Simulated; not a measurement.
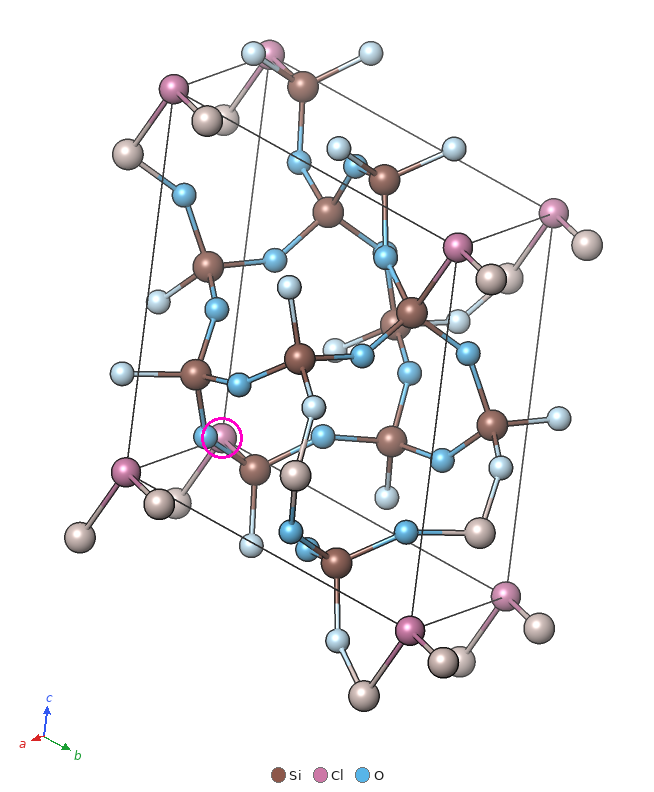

An orthographic ball-and-stick view of the structure, slightly off an axis. The frame is the cell (the run's own, in a reduced setting); atoms at its boundary are shown with their periodic copies. Periodic images bonded to atoms of the box are shown as well, in fainter colours.

The composition is Si$_{8}$ClO$_{15}$.

**Which atoms are bonded to O?**

Each O has two Si in a bent arrangement.

**In how many dimensions do the bonds extend?**

The bonds build a three-dimensional framework.

The structure was taken from a measured structure from the Crystallography Open Database, repeated into a supercell with a point defect put in. The atoms were relaxed in a fixed cell with DFT, PBE, plane-wave PAW, scalar-relativistic.

Time and hardware: the run behind this (24 atoms in its input) took 6.9 min (wall time) on one thread of Arm Neoverse V1, with a peak memory of 0.76 GiB. The host was shared with other jobs. The program was a development build.
